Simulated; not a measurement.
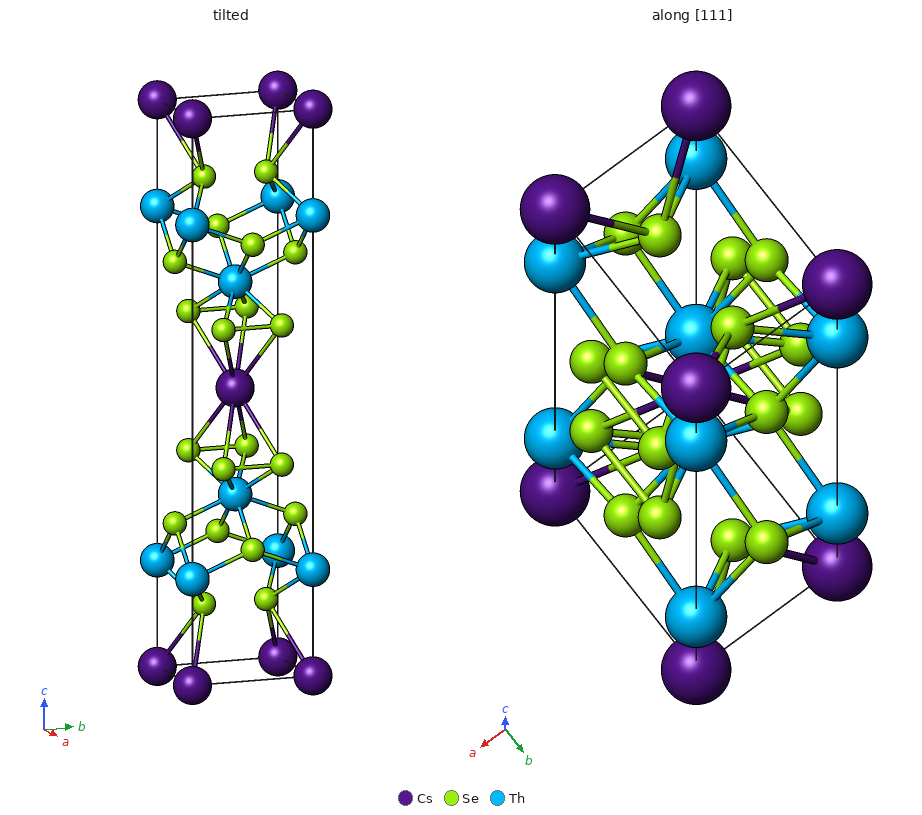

A ball-and-stick rendering, viewed slightly off an axis and along [111]. The wireframe shows the conventional unit cell.

Describe the crystal.

- The structure is one of CsTh$_{2}$Se$_{6}$.
- The lattice is body-centred orthorhombic and the space group Immm (No. 71).
- One cell contains 2 Cs, 4 Th, 12 Se, 18 atoms in all.
- By contacts within bonding range, the coordination numbers are Cs 8, Th 8 and Se 4 to 5 (mean 4.7).

It goes back to a structure listed in the Materials Project. It was relaxed with the program, DFT PBEsol, scalar-relativistic, plane waves, PAW under a constraint or pressure on the cell, so some stress remains.

Cost: the PBEsol fixed-volume relaxation behind this (9 atoms in its input) took 84 s of wall time on 8 threads of Arm Neoverse N1, with a peak memory of 1.8 GiB. The host was shared with other jobs. The program was a development build.
